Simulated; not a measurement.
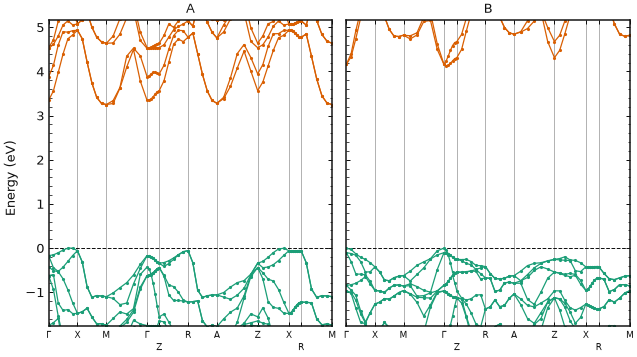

Band structures of two compounds with space group P4/nmm and 6 atoms in the cell that differ in one element, each in its own cell. Zero is the valence-band top, or the Fermi level for a metal. DFT with PBE, PAW plane waves, no spin polarisation.

Q: Which panel is which compound? They are LuBrO and LuIO.

A: A is LuIO; B is LuBrO. Gaps along the path: LuBrO 4.13 eV, at 20.1 Å³ per atom; LuIO 3.25 eV (indirect), at 22.1 Å³ per atom. Going from Br to the heavier I narrows the gap by 0.88 eV.

LuIO: the atoms aren't at rest in this cell (largest force 0.5 eV/Å), so the relaxed material can differ. Spin-orbit coupling is left out, which matters for Lu and I.

Of two timed runs behind this (inputs of 6 atoms), the shorter took 60 s of wall time and the longer 73 s, on one thread (processor not recorded). The program was a development build.
